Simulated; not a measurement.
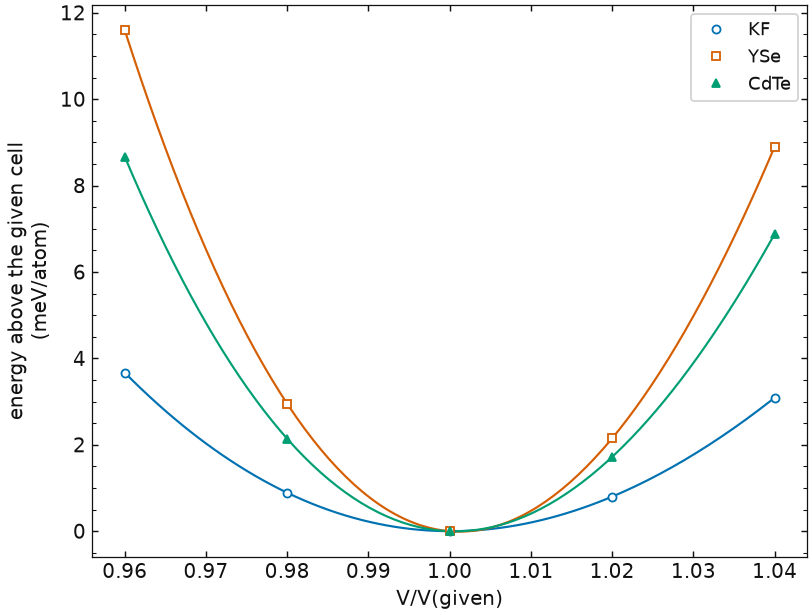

Caption: Energy above the given cell against V/V(given), with one curve for each compound, for CdTe, KF and YSe (all in space group Fm-3m (No. 225)).

Settings that differ: KF: k mesh 8×8×8; YSe: k mesh 8×8×8; CdTe: k mesh 6×6×6; V(given) differs: KF 18.67 Å³/atom, YSe 23.67 Å³/atom, CdTe 27.78 Å³/atom.

For KF, the energy above the given cell is 3.67 meV/atom at V/V(given) 0.96 and 3.09 meV/atom at 1.04; the lowest computed point is at V/V(given) 1.00 (0.00 meV/atom). For YSe, the energy above the given cell is 11.60 meV/atom at V/V(given) 0.96 and 8.90 meV/atom at 1.04; the lowest computed point is at V/V(given) 1.00 (0.00 meV/atom), and no other minimum shows among the points. For CdTe, the energy above the given cell is 8.67 meV/atom at V/V(given) 0.96 and 6.88 meV/atom at 1.04; the lowest computed point is at V/V(given) 1.00 (0.00 meV/atom).

Method: plane-wave density functional theory, PAW datasets, Gaussian smearing 0.05 eV: equation of state, the given zero-pressure cell scaled in volume with shape and atoms relaxed (as far as symmetry leaves them free). Level: r2SCAN with D4, no spin polarisation.

```json
{"setting": "exact exchange fraction", "value": "0"}
{"setting": "fraction rule", "value": "fixed"}
{"setting": "exchange screening", "value": "0 1/Å"}
{"setting": "wave cutoff", "value": "500 eV"}
```

Caveats: no spin-orbit coupling, which matters for these elements (CdTe).

Input of one of the runs behind the figure:
```
crystal:
  lattice:
    - [0.0, 2.8711626769, 2.8711626769]
    - [2.8711626769, 0.0, 2.8711626769]
    - [2.8711626769, 2.8711626769, 0.0]
  atoms:
    - { symbol: "Y", position: [0.5, 0.5, 0.5] }
    - { symbol: Se, position: [0.0, 0.0, 0.0] }
basis:
  ecutwfc: 500
  ecutrho_ratio: 4
kpoints:
  mp_grid: { grid: [8, 8, 8] }
hamiltonian:
  xc: r2scan
  dispersion: d4
scf:
  occupations: { method: gaussian, width: 0.05 }
output:
  forces: true
  stress: true
  eigenvalues: true
```

Command:
```bash
dft run input.yaml --threads 4 --pin off --max-ram 8192MiB --backend cpu --events-out ev --progress --plain --runs-dir out
```

Run times: 15 of the runs behind this (inputs of 2 atoms) needed 0.86 to 1.4 s of wall time each (median 1.2 s), on 4 threads of Arm Neoverse V1. The hosts were shared, and the program was a development build.
